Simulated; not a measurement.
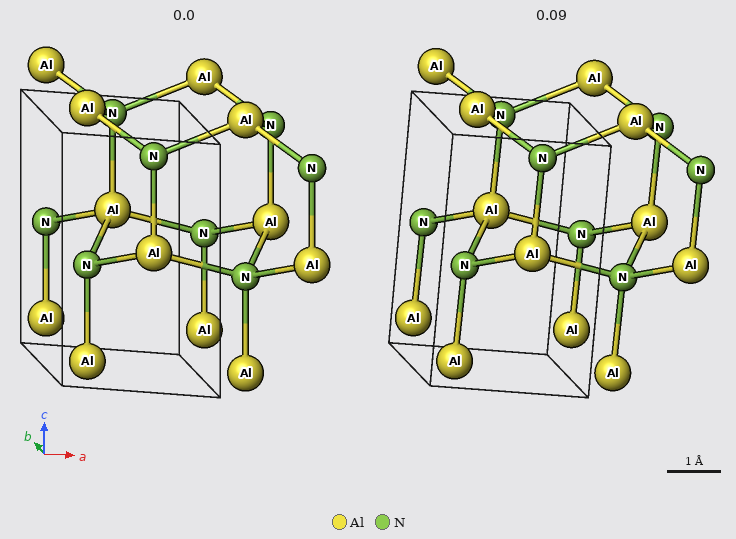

Crystalline AlN (set up in P6_3mc), under shear of c along a (cell held, atoms relaxed), with energies (extrapolated to zero smearing) counted from the relaxed crystal, which is the row at zero. The picture shows the first and the last member. A ball-and-stick model of the cell of the calculation, repeated 2 × 2 × 1 with one cell outlined, seen slightly off an axis.

Computed with an electronic-structure code: DFT PBE, scalar-relativistic, plane waves, PAW. (plane-wave cutoff 420 eV; k-point mesh 12 × 12 × 6; occupations gaussian; smearing width 0.02 eV; no spin polarisation; atoms relaxed in a fixed cell; force threshold 0.008 eV/Å)

```csv
strain,energy (meV/atom),a (Å),c (Å),band gap (eV)
0.0,0.00,3.130,5.018,4.03
0.015,0.85,3.130,5.019,4.02
0.03,?,?,?,?
0.045,7.48,3.130,5.023,3.94
0.06,13.24,3.130,5.027,3.88
0.09,29.49,3.130,5.038,3.75
```

One row is withheld. What does the calculation give there?

A parabola through three neighbouring rows (0.0, 0.015, 0.045) gives, with Lagrange weights, (−0.3333)(0.00) + (1.0000)(0.85) + (0.3333)(7.48) = 3.34 meV/atom. The calculation gives 3.34 meV/atom (a = 3.130 Å, c = 5.020 Å). The estimate is right to the digits shown. For the gap a parabola through the rows 0.0, 0.015, 0.045 gives 3.99 eV, and the calculation 3.99 eV (semilocal gaps, lower than measured ones as a rule). From the first member to the last: Al–N 1.902 → 1.927 Å, Al–N 1.902 → 1.888 Å.

The whole series:

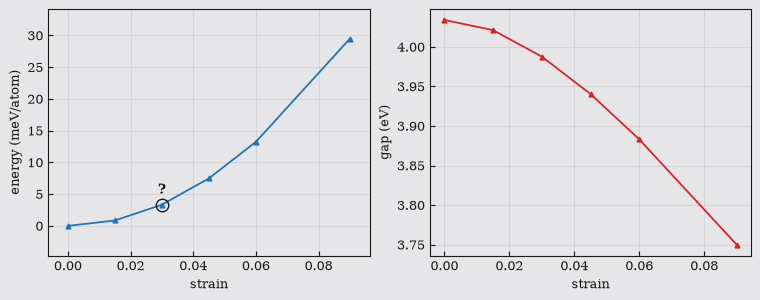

Whether another phase lies lower wasn't checked.

Wall-clock times with 4 atoms in the input, where recorded: PBE single point, 4 s on one thread of Arm Neoverse V1; PBE relaxation (5 runs), 22 to 24 s each on one thread of Intel Xeon 6975P-C (Granite Rapids). Launch command: `dft run input.yaml --threads 1 --pin off --max-ram 2560MiB --backend cpu --events-out ev --progress --plain --runs-dir out`. The times give a sense of scale, and aren't a controlled comparison. The hosts were shared, and the program was a development build.
